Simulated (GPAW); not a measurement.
# RuN (F-43m) in GPAW: single point with PBEsol

Aim: the single point of RuN with PBEsol.

All numbers are computed with GPAW 26.7.0; they aren't measurements. Logs are shortened: lines on timing, memory, paths and dates and some standing lists are left out, and cuts for length are marked. The log counts tension as positive stress, the text compression.

## 1. The cell of the first run

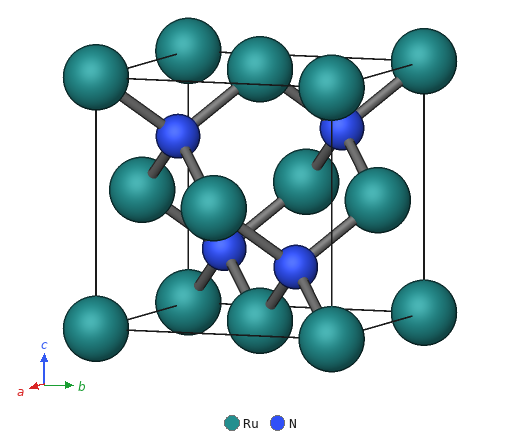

The structure, seen slightly off an axis (ruthenium teal, nitrogen blue).

The cell comes from a database or a generator and needn't be the stable form of this composition.

## 2. Single point, PBEsol (the cell as VASP's run set it)

Input file run.py:

```python
from ase.dft.bandgap import bandgap
from ase.io import read, write
from ase.units import Bohr, GPa
from gpaw import GPAW, PW, setup_paths
from gpaw.elf import elf_from_dft_calculation

setup_paths.insert(0, '.')

atoms = read('RuN.xyz')

calc = GPAW(mode=PW(800),
            xc='PBEsol',
            kpts={'size': (10, 10, 10), 'gamma': True},
            occupations={'name': 'methfessel-paxton', 'order': 0, 'width': 0.05},
            nbands=21,
            convergence={'density': 1e-05, 'energy': 1e-05},
            maxiter=150,
            txt='gpaw.txt')
atoms.calc = calc
energy = atoms.get_potential_energy()
forces = atoms.get_forces()
stress = atoms.get_stress()
calc.write('gs.gpw')
write('result.traj', atoms)
print(f'Energy: {energy:.6f} eV')
print('Forces (eV/A):')
print(forces.round(4))
print('Stress (GPa):', (stress / GPa).round(3))
print('Fermi level:', round(calc.get_fermi_level(), 4), 'eV')
print(f'Gap: {bandgap(calc)[0]:.4f} eV, direct: {bandgap(calc, direct=True)[0]:.4f} eV')

# fields on the real-space grid
write('density.cube', atoms, data=calc.get_pseudo_density() * Bohr**3)
write('potential.cube', atoms, data=calc.get_electrostatic_potential())
write('elf.cube', atoms, data=elf_from_dft_calculation(calc).data)
```

Input file RuN.xyz:

```xyz
2
Lattice="0.0000000000 2.2821370000 2.2821370000 2.2821370000 0.0000000000 2.2821370000 2.2821370000 2.2821370000 0.0000000000" Properties=species:S:1:pos:R:3 pbc="T T T"
Ru     0.0000000000      0.0000000000      0.0000000000
N      3.4232055000      3.4232055000      3.4232055000
```

Potentials or basis: PAW data sets generated in the run's folder for this functional, pw.

On the command line:

```console
gpaw-setup -f PBEsol N Ru
OMP_NUM_THREADS=1 python run.py
```

gpaw.txt:

```text
__  _  _
 | _ |_)|_||  |
 |__||  | ||/\| - 26.7.0

Input parameters:
  mode=PW(ecut=800.0),
  convergence={'density': 1e-05, 'energy': 1e-05},
  kpts=MonkhorstPack(size=(10, 10, 10), gamma=True),
  maxiter=150,
  nbands=21,
  occupations=Occupations(name='methfessel-paxton', order=0, width=0.05),
  xc=XC(name='PBEsol')

Diagonalizing LCAO Hamiltonian
Converting LCAO to pw mode

                  N

       Ru

Atoms  # Å, Bohr magnetons
|   | symbol |        x |        y |        z |    initial magnetic moments |
|---|--------|----------|----------|----------|-----------------------------|
| 0 |     Ru | 0.000000 | 0.000000 | 0.000000 | ( 0.0000,  0.0000,  0.0000) |
| 1 |      N | 3.423205 | 3.423205 | 3.423205 | ( 0.0000,  0.0000,  0.0000) |

Unit cell  # Å
| periodic |        x |        y |        z |  lengths |    angles |
|----------|----------|----------|----------|----------|-----------|
|      yes | 0.000000 | 2.282137 | 2.282137 | 3.227429 | 60.000000 |
|      yes | 2.282137 | 0.000000 | 2.282137 | 3.227429 | 60.000000 |
|      yes | 2.282137 | 2.282137 | 0.000000 | 3.227429 | 60.000000 |

Number of symmetries: 24
Symmetry operations  # r_c * U_cc + t_c -> r_c
|    | kind |            matrix            |
|----|------|------------------------------|
|  0 |  E   |  1, 0, 0,  0, 1, 0,  0, 0, 1 |
|  1 |  σ   |  1, 0, 0,  0, 0, 1,  0, 1, 0 |
|  2 |  σ   |  1, 0,-1,  0, 1,-1,  0, 0,-1 |
|  3 |  C3  |  1, 0,-1,  0, 0,-1,  0, 1,-1 |
|  4 |  C3  |  1,-1, 0,  0,-1, 1,  0,-1, 0 |
|  5 |  σ   |  1,-1, 0,  0,-1, 0,  0,-1, 1 |
|  6 |  σ   |  0, 1, 0,  1, 0, 0,  0, 0, 1 |
|  7 |  C3  |  0, 1, 0,  0, 0, 1,  1, 0, 0 |
|  8 |  C2  |  0, 1,-1,  1, 0,-1,  0, 0,-1 |
|  9 |  S4  |  0, 1,-1,  0, 0,-1,  1, 0,-1 |
| 10 |  C3  |  0, 0, 1,  1, 0, 0,  0, 1, 0 |
| 11 |  σ   |  0, 0, 1,  0, 1, 0,  1, 0, 0 |
| 12 |  S4  |  0, 0,-1,  1, 0,-1,  0, 1,-1 |
| 13 |  C3  |  0, 0,-1,  0, 1,-1,  1, 0,-1 |
| 14 |  S4  |  0,-1, 1,  1,-1, 0,  0,-1, 0 |
| 15 |  C2  |  0,-1, 1,  0,-1, 0,  1,-1, 0 |
| 16 |  C3  |  0,-1, 0,  1,-1, 0,  0,-1, 1 |
| 17 |  S4  |  0,-1, 0,  0,-1, 1,  1,-1, 0 |
| 18 |  S4  | -1, 1, 0, -1, 0, 1, -1, 0, 0 |
| 19 |  C3  | -1, 1, 0, -1, 0, 0, -1, 0, 1 |
| 20 |  C3  | -1, 0, 1, -1, 1, 0, -1, 0, 0 |
| 21 |  S4  | -1, 0, 1, -1, 0, 0, -1, 1, 0 |
| 22 |  σ   | -1, 0, 0, -1, 1, 0, -1, 0, 1 |
| 23 |  C2  | -1, 0, 0, -1, 0, 1, -1, 1, 0 |

BZ-sampling:
  Number of BZ points: 1000
  Number of IBZ points: 47

  Monkhorst-Pack size: [10, 10, 10]
  Monkhorst-Pack shift: [0.05, 0.05, 0.05]

K-points  # in reciprocal-cell coordinates
|     |                                coordinates |     weight |
|-----|--------------------------------------------|------------|
|   0 | (  0.00000000,   0.00000000,   0.00000000) | 0.00100000 |
|   1 | (  0.10000000,   0.10000000,   0.00000000) | 0.00600000 |
|   2 | (  0.10000000,   0.10000000,   0.10000000) | 0.00800000 |
|   3 | (  0.20000000,   0.10000000,   0.10000000) | 0.01200000 |
|   4 | (  0.20000000,   0.20000000,   0.00000000) | 0.00600000 |
|   5 | (  0.20000000,   0.20000000,   0.10000000) | 0.02400000 |
|   6 | (  0.20000000,   0.20000000,   0.20000000) | 0.00800000 |
|   7 | (  0.30000000,   0.20000000,   0.10000000) | 0.02400000 |
|   8 | (  0.30000000,   0.20000000,   0.20000000) | 0.02400000 |
|   9 | (  0.30000000,   0.30000000,   0.00000000) | 0.00600000 |
| ... |                                            |            |
|  46 | (  0.50000000,   0.50000000,   0.50000000) | 0.00400000 |

Plane wave coefficients: 1243
Cutoff: 800.0 eV

Spin-components: 1 (collinear spins)
Bands:           21
Projectors:      11
Spin-degeneracy: 2
Datatype:        complex128

Parallelization:
  kpt:    1
  domain: 1
  band:   1

Density:
  Valence electrons: 21.0
  Components: 1
  Grid points: [24 24 24]
  Charge: 0.0  # |e|

Potential:
  Grid points: [24 24 24]

species:
  Ru:
    name:    Ruthenium
    Z:       44.0
    valence: 16
    core:    28
    charge:  0.0  # [|e|]
    compensation charges:
      type: gauss
      rc: 0.39  # [Å]
      lmax: 2
    cutoffs:
      filter: 2.16  # [Å]
      core: 1.30  # [Å]
    projectors
    | kind |    occ | energy [eV] | rcut [Å] |
    |------|--------|-------------|----------|
    |   4s |  2.000 |     -76.260 |    1.281 |
    |   5s |  1.000 |      -4.265 |    1.281 |
    |   4p |  6.000 |     -46.387 |    1.286 |
    |   5p |  0.000 |      -0.866 |    1.286 |
    |   4d |  7.000 |      -5.218 |    1.254 |
    |    d |        |      21.994 |    1.254 |

    Using partial waves for Ru as LCAO basis

  N:
    name:    Nitrogen
    Z:       7.0
    valence: 5
    core:    2
    charge:  0.0  # [|e|]
    compensation charges:
      type: gauss
      rc: 0.18  # [Å]
      lmax: 2
    cutoffs:
      filter: 1.11  # [Å]
      core: 0.96  # [Å]
    projectors
    | kind |    occ | energy [eV] | rcut [Å] |
    |------|--------|-------------|----------|
    |   2s |  2.000 |     -18.455 |    0.603 |
    |   2p |  3.000 |      -7.035 |    0.529 |
    |    s |        |       8.756 |    0.603 |
    |    p |        |      20.177 |    0.529 |
    |    d |        |       0.000 |    0.577 |

    Using partial waves for N as LCAO basis

Reference energy: -124658.008836  # eV

eigensolver:
  PPCG
  Converge bands: occupied
  niter=2

density mixing:
  MSR1-Mixer
  Pratt-step length: 0.05
  Maximum mixing coefficient: 0.75
  Old densities: 10
  SVD Regularization: 0.005
  Good broyden scale: 1.0
  Trust region scale: 1.0
  Backstep threshold: 4.0
  History deletion threshold: 6.0
  Fourier metric: weight=20.0, sigma=0.015

occupation numbers:
  Methfessel-Paxton:
    width: 0.0500  # eV
    order: 0

poisson solver:
  ecut: 6400.0  # eV

xc functional:
  name: PBEsol with 2 nearest neighbor stencil

convergence criteria:
- Maximum integral of absolute [dens]ity change: 1e-05 electrons / valence electron
- Maximum [total energy] change in last 3 cyles: 1e-05 eV / valence electron
- Maximum integral of absolute [eigenst]ate change: 4e-08 eV^2 / valence electron
maximum number of iterations: 150

SCF iterations
|iter     | |      energy | eigst |  dens |
|---------|-|-------------|-------|-------|
|iter:   1| |  -21.022353 | +0.22 |       |
|iter:   2| |  -20.134511 | -2.05 | -0.94 |
|iter:   3| |  -18.727085 | -1.64 | -1.03 |
|iter:   4| |  -18.710470 | -3.57 | -1.69 |
|iter:   5| |  -18.700951 | -3.32 | -1.88 |
|iter:   6| |  -18.700857 | -5.50 | -2.96 |
|iter:   7| |  -18.700868c| -6.37 | -3.42 |
|iter:   8| |  -18.700868c| -7.93c| -4.33 |
|iter:   9| |  -18.700867c| -8.34c| -4.86 |
|iter:  10| |  -18.700867c| -8.81c| -5.42c|

Converged in 10 steps
Energy contributions relative to reference atoms: (reference = -124658.008836)

Energy contributions:
  Kinetic:           3.741342
  Coulomb:          -8.396868
  Zero:             -0.310972
  External:          0.000000
  Xc:              -13.733175
  Entropy:          -0.002389
  Spinorbit:         0.000000
  ----------------------------
  Free energy:     -18.702062
  Extrapolated:    -18.700867

dipole moment: (-14.579975, -14.579975, -14.579975)  # |e|*Ang

Fermi level: 9.914
Eigenvalues  # (at kpt = [0.000, 0.000, 0.000])
| band index |      eig [eV] | occ [0-2] |
|------------|---------------|-----------|
|          0 |       -63.125 |     2.000 |
|        ... |               |           |
|          2 |       -33.136 |     2.000 |
|          3 |       -33.136 |     2.000 |
|          4 |        -6.683 |     2.000 |
|          5 |         3.056 |     2.000 |
|          6 |         3.056 |     2.000 |
|          7 |         3.056 |     2.000 |
[... 8 lines left out ...]
|         16 |        24.629 |     0.000 |
|         17 |        28.007 |     0.000 |
|        ... |               |           |
|         20 |        31.349 |     0.000 |

No gap
No difference between direct/indirect transitions

Forces  # eV/Ang
|       x |        y |        z |
|---------|----------|----------|
| 0.00000 | -0.00000 |  0.00000 |  # Ru   0
| 0.00000 |  0.00000 | -0.00000 |  # N    1

Stress tensor  # eV/Ang^3
|         x |         y |        z |
|-----------|-----------|----------|
|  0.078994 | -0.000000 | 0.000000 |
| -0.000000 |  0.078994 | 0.000000 |
|  0.000000 |  0.000000 | 0.078994 |

# Writing to gs.gpw (mode='')
```

stdout:

```text
Energy: -18.700867 eV
Forces (eV/A):
[[ 0. -0.  0.]
 [ 0.  0. -0.]]
Stress (GPa): [12.656 12.656 12.656  0.     0.    -0.   ]
Fermi level: 9.9139 eV
Gap: 0.0000 eV, direct: 0.0000 eV
```

Run time: 28 s. Hardware: 1 thread of Arm Neoverse V2, shared host; peak memory 0.19 GiB.

What came out:

```yaml
Free_energy: -18.7021 eV
Pressure: -12.7 GPa
Band_gap_on_the_k_mesh: none (metal or under the smearing width)
```

Levels at points of the mesh, in eV from the Fermi level:
| k point | band 6 | band 7 | band 8 | band 9 | band 10 | band 11 | band 12 | band 13 | band 14 | band 15 |
| --- | --- | --- | --- | --- | --- | --- | --- | --- | --- | --- |
| (0.00, 0.00, 0.00) | -6.86 | -6.86 | -6.86 | -1.56 | -1.56 | 1.26 | 4.38 | 4.38 | 4.38 | 14.72 |
| (0.50, 0.50, 0.00) | -7.67 | -4.61 | -4.61 | -2.67 | -0.58 | 0.31 | 0.70 | 0.70 | 8.85 | 11.50 |
| (0.50, 0.50, 0.50) | -6.30 | -6.21 | -6.21 | -1.07 | -1.07 | -0.69 | 2.62 | 2.62 | 6.33 | 8.90 |

Axes a, b and c in the maps are those of the conventional cell.

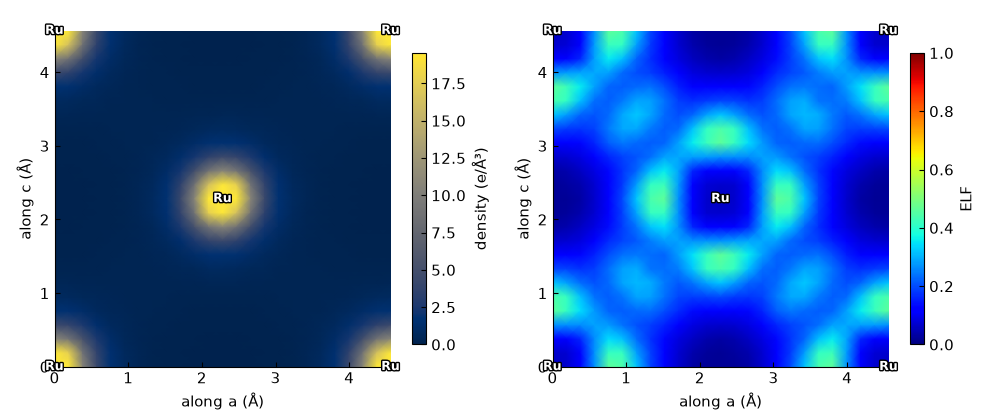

Density (left) and ELF (right) in the ac plane at y = 0.000 (fractional), which holds Ru. Only atoms in the plane are labelled; the density scale stops at 19.54 e/Å³. Both are smooth pseudo-fields of the valence electrons: close to the nuclei they are not physical.

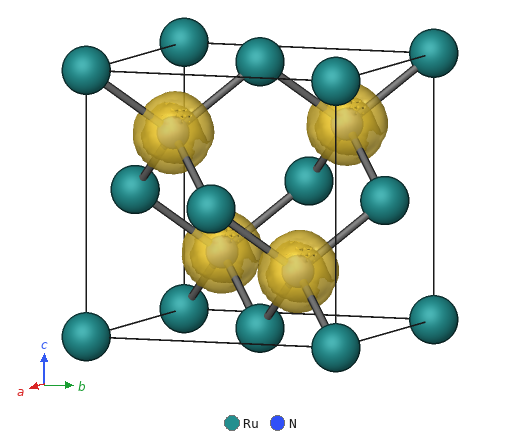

Surface of ELF = 0.75, just under the lower of the main maxima, in one cell; it is cut at the cell's faces.

Maxima of ELF: 0.81 in the shell around N, 0.6 Å from N.
